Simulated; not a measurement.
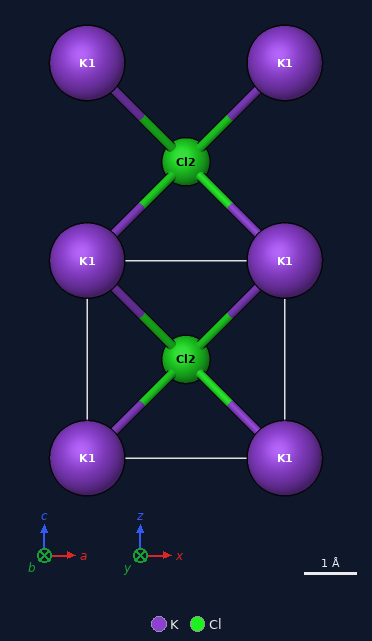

Energy scan for a crystal of KCl (Pm-3m), in which the cell is strained equally along x and y and separately along z, with the atoms kept at their fractional coordinates. x, y and z are the Cartesian axes of the input. The picture shows the reference cell. A ball-and-stick model of the cell of the calculation, repeated 1 × 1 × 2 with one cell outlined, seen along the b axis.

Method: DFT PBEsol, scalar-relativistic, plane waves, PAW. Set-up: plane-wave cutoff 420 eV; k-point mesh 6 × 6 × 6; occupations gaussian; smearing width 0.05 eV; no spin polarisation. Energies (free energies at the smearing named) are counted from the cell as listed in its source, which wasn't relaxed.

Input file:
```yaml
crystal:
  lattice:
    - [3.839196, 0.0, 0.0]
    - [0.0, 3.839196, 0.0]
    - [0.0, 0.0, 3.839196]
  atoms:
    - { symbol: K, position: [0.0, 0.0, 0.0] }
    - { symbol: Cl, position: [0.5, 0.5, 0.5] }
basis:
  ecutwfc: 420
kpoints:
  mp_grid: { grid: [6, 6, 6] }
hamiltonian:
  xc: pbesol
scf:
  occupations: { method: gaussian, width: 0.05 }
output:
  forces: true
  stress: true
  eigenvalues: true
```

### What energies does the calculation give on a grid with rows −0.050, −0.025, 0.000, 0.025, 0.050 and columns −0.050, −0.025, 0.000, 0.025, 0.050 (strain along x and y; strain along z)?

Rows: strain along x and y; columns: strain along z; values in meV/atom.

|  | −0.050 | −0.025 | 0.000 | 0.025 | 0.050 |
| --- | --- | --- | --- | --- | --- |
| −0.050 | −0.2 | −4.7 | −3.1 | 3.8 | 15.6 |
| −0.025 | −8.1 | −10.6 | −7.5 | 0.6 | 13.1 |
| 0.000 | −2.6 | −3.9 | 0.0 | 8.6 | 21.4 |
| 0.025 | 13.9 | 13.1 | 17.3 | 26.0 | 38.6 |
| 0.050 | 39.4 | 38.6 | 42.7 | 51.0 | 63.1 |

In pairs of (strain along x and y; strain along z): the lowest computed point lies at (−0.025, −0.025) (−10.6 meV/atom), the highest at (0.050, 0.050) (63.1 meV/atom). The valley is tilted: raising the in-plane strain is made harder by raising the strain along z. Over the ranges scanned the energy rises more along the first axis, the in-plane strain. The pressure runs from −2.8 GPa at (0.050, 0.050) to 1.9 GPa at (−0.050, −0.050).

Timing: 25 of the runs behind this (PBEsol single point; inputs of 2 atoms) took 0.71 to 1.2 s of wall time each (median 1.1 s), on one thread (processor not recorded). The program was a development build.
